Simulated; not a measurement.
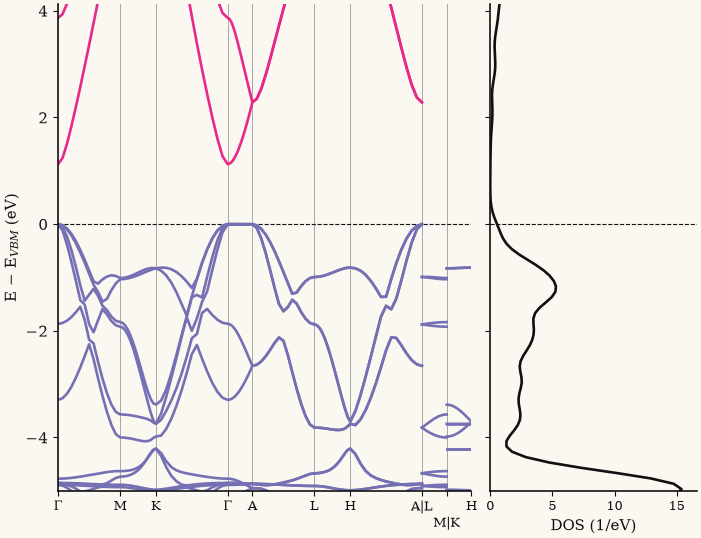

Band structure and density of states. Energies are counted from the top of the valence band. The DOS curve is built from the levels of the k mesh with Gaussians 0.55 eV wide, which also blur the band edges; ripples of that width can come from the mesh.

> Which of these calculations gave it?
A. ZnO, space group P6_3/mmc (No. 194), 4 atoms in the cell (a = 3.288 Å, c = 7.130 Å (hexagonal axes)); r2SCAN
B. AlB2-type MgB2, space group P6/mmm, 3 atoms in the cell (a = 3.085 Å, c = 3.523 Å (hexagonal axes)); revPBE
C. zincblende GaP, space group F-43m, 2 atoms in the primitive cell, relaxed with r2SCAN (cubic a = 5.451 Å); PBE

A. The bands leave a gap. The gap along this path is 1.12 eV and direct: both edges lie at Γ. Two bands meet at the valence-band top at Γ: it is doubly degenerate (spin aside). The next level lies only 0.01 eV lower. The direct gaps are 1.12 eV at Γ and 2.29 eV at A. A hexagonal (primitive) lattice: the path Γ–M–K–Γ–A–L–H–A|L–M|K–H runs through the special points of its Brillouin zone.

Level of theory: r2SCAN, built-in PAW, no spin polarisation, no spin-orbit coupling, 9×9×4 k mesh, 500 eV cutoff, Fermi-Dirac smearing of 0.05 eV.

The PAW data sets were made with another functional. LDA, GGA and most meta-GGA functionals understate gaps. The cell is at −4 GPa in this functional. The usual form of ZnO is wurtzite.

Wall time of the runs: PBE band structure (2 atoms), 3.3 s on 2 threads (processor not recorded); revPBE band structure (3 atoms), 5.2 s on 2 threads of Intel Xeon at 2.5 GHz (Skylake/Cascade Lake); r2SCAN band structure (4 atoms), 17 s on one thread of Intel Xeon at 2.3 GHz. The times give a sense of scale, and aren't a controlled comparison. Some hosts were shared, so the times are rough. The program was a development build.
